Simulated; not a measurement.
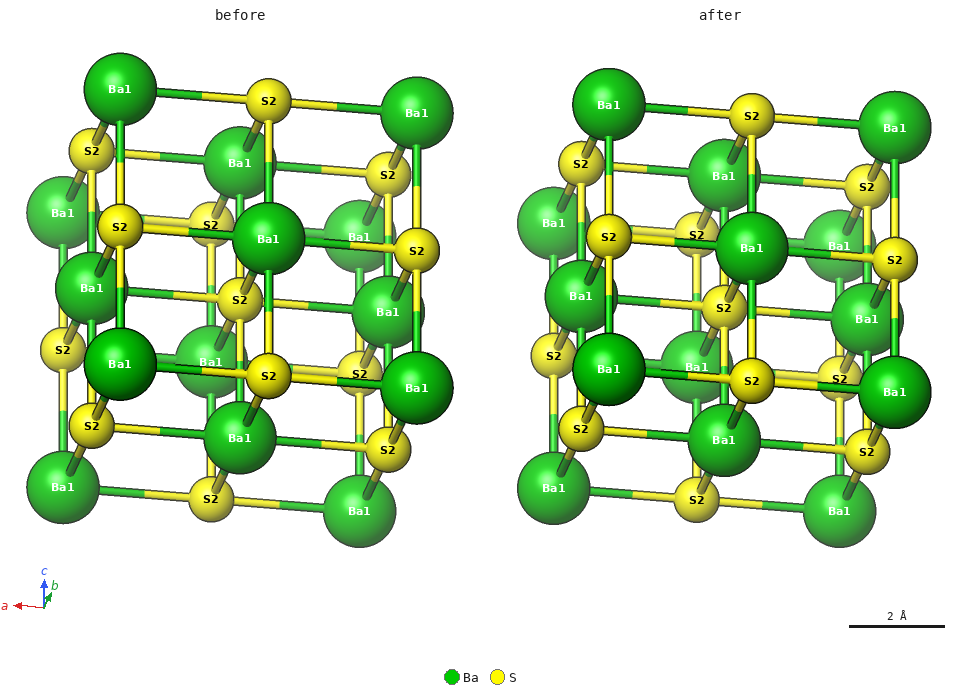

Left: a symmetric starting cell of BaS. Right: the same structure after one change, at the same scale. A ball-and-stick model of the conventional cell (4 times the calculation's cell), seen from a free direction. Lengths and directions refer to the drawn axes.

Level of theory: DFT PBE, scalar-relativistic, plane waves, PAW. Settings: plane-wave cutoff 420 eV; k-point mesh 8 × 8 × 8; occupations gaussian; smearing width 0.02 eV; no spin polarisation.

### What distinguishes the right structure from the left one?

All lengths are scaled by −3.6 % (volume −10.4 %), the atoms keeping their fractional coordinates. No relaxation follows. The starting cell wasn't computed here and needn't be at equilibrium, so the pressure needn't be due to the change alone.

### What does the change do?

The pressure is 7.2 GPa (not all of it need come from the change, since the unchanged cell can be under pressure at this level too). All forces vanish by symmetry. Near-neighbour distances before and after: Ba–S 3.194 → 3.079 Å. The space group stays Fm-3m (No. 225).

Timing: the PBE single point behind this (2 atoms in its input) took 1.4 s (wall time) on one thread (processor not recorded). The program was a development build.
